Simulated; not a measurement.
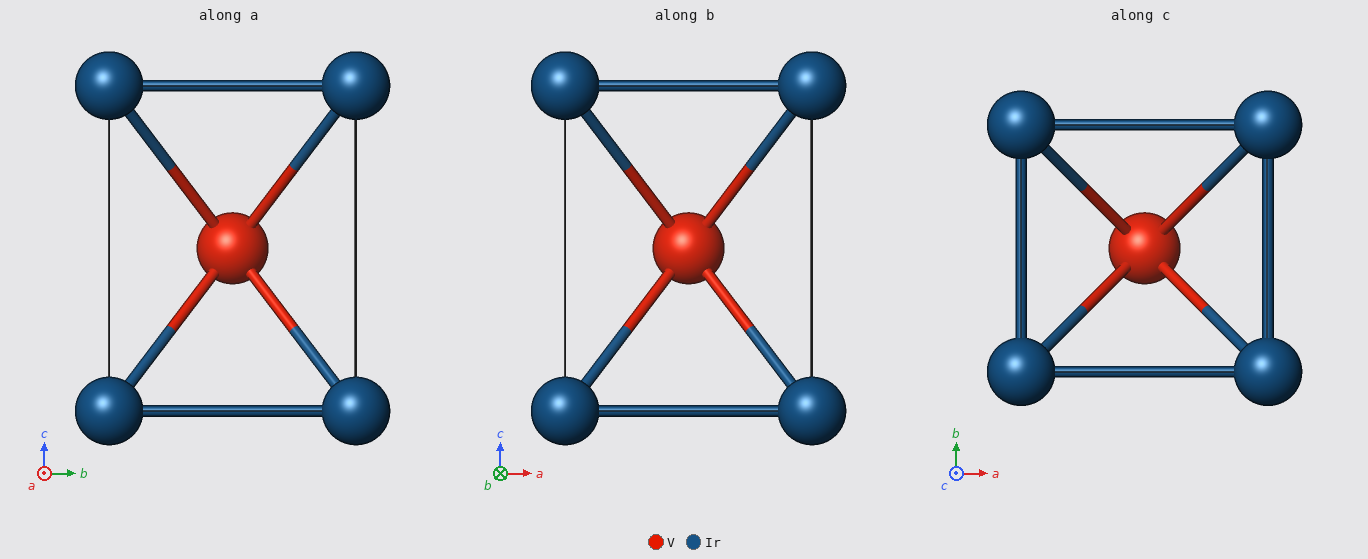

Shown here is a ball-and-stick view of the crystal, taken along the a axis, along the b axis and along the c axis. The lines enclose the conventional unit cell; boundary atoms appear with their images.

Cell constants: a = 2.770 Å, b = 2.770 Å, c = 3.651 Å, α = 90.00°, β = 90.00°, γ = 90.00°.

The composition is VIr.

**Name the space group.**

P4/mmm (No. 123), with V on 1d and Ir on 1a.

**Which textbook structure type do you recognise?**

CuAu (L1₀) type.

**Does the bonding give isolated units, chains, sheets or a framework?**

The bonds build a three-dimensional framework.

Starting structure: a structure as deposited in the Crystallography Open Database. Earlier steps of the study may have refined or changed the cell and positions. A calculation with the program used it as input.

At this level of theory the cell isn't at rest (stretched, at -11 GPa), so its distances can differ from those at equilibrium, the more so the softer the solid.

Cost: a run of the PBEsol single point behind this (2 atoms in its input) took 6.9 s of wall time on one thread (processor not recorded). The command was `dft run input.yaml --threads 1 --pin off --max-ram 1228MiB --backend cpu --events-out ev --progress --plain --runs-dir out`. The program was a development build.
